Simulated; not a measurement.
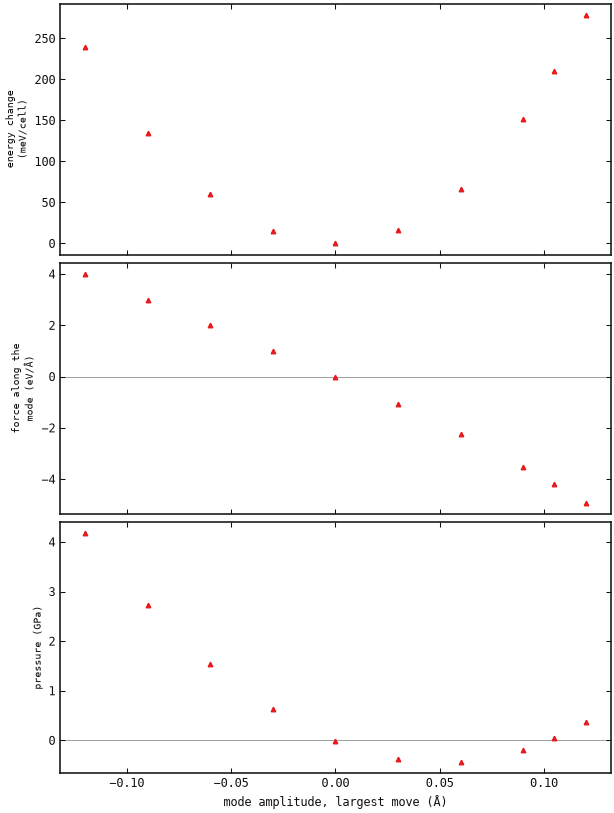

The plot gives the computed energy change, force along the mode and pressure against mode amplitude for CoSi, space group P2_13 (No. 198).

Starting cell:
```xyz
8
Lattice="4.3858 0.0000 0.0000 0.0000 4.3858 0.0000 0.0000 0.0000 4.3858" Properties=species:S:1:pos:R:3 pbc="T T T"
Co    0.6388    0.6388    0.6388
Co    1.5541    3.7471    2.8317
Co    2.8317    1.5541    3.7471
Co    3.7471    2.8317    1.5541
Si    3.6987    3.6987    3.6987
Si    2.8800    0.6871    1.5058
Si    1.5058    2.8800    0.6871
Si    0.6871    1.5058    2.8800
```

Displacement pattern for amplitude 1 (x, y, z for each atom, in the order of the cell):
```tsv
atom	x	y	z
Co1	0.58	0.58	0.58
Co2	-0.58	-0.58	0.58
Co3	0.58	-0.58	-0.58
Co4	-0.58	0.58	-0.58
Si5	0.04	0.04	0.04
Si6	-0.04	-0.04	0.04
Si7	0.04	-0.04	-0.04
Si8	-0.04	0.04	-0.04
```

Method: a normal mode of the cell frozen into a crystal at growing amplitude, by plane-wave density functional theory with PAW datasets, free energies less that of the undisturbed cell, pressure positive in compression; scalar-relativistic. Level: PBEsol, no spin polarisation.

```csv
setting,value
wave cutoff,420 eV
k mesh,10×10×10
occupations,Gaussian
smearing width,0.15 eV
k shift,"(0, 0, 0) (mesh steps)"
start,relaxed
```

Q: Is the given structure stable along this path?

A: Yes: the energy rises on both sides of the starting structure, which is therefore a minimum along this path.

Q: How does the force along the mode vary with mode amplitude?

A: It falls from 3.99 eV/Å at mode amplitude −0.120 Å to −4.92 eV/Å at 0.120 Å, and changes sign near 0.000 Å.

Q: How does the pressure vary with mode amplitude?

A: It goes from 4.171 GPa at mode amplitude −0.120 Å to 0.371 GPa at 0.120 Å, not monotonically, with a low of −0.434 GPa at 0.060 Å, and changes sign near −0.001 Å and 0.102 Å.

Limits of the calculation: no spin polarisation, a magnetic state may lie lower.

Timing: 10 of the runs behind this (PBEsol single point; inputs of 8 atoms) took 15 to 22 s of wall time each (median 17 s), on 2 threads of Arm Neoverse V2. Launch command: `dft run input.yaml --threads 2 --pin off --max-ram 5120MiB --backend cpu --events-out ev --progress --plain --runs-dir out`. The hosts were shared with other jobs. The program was a development build.
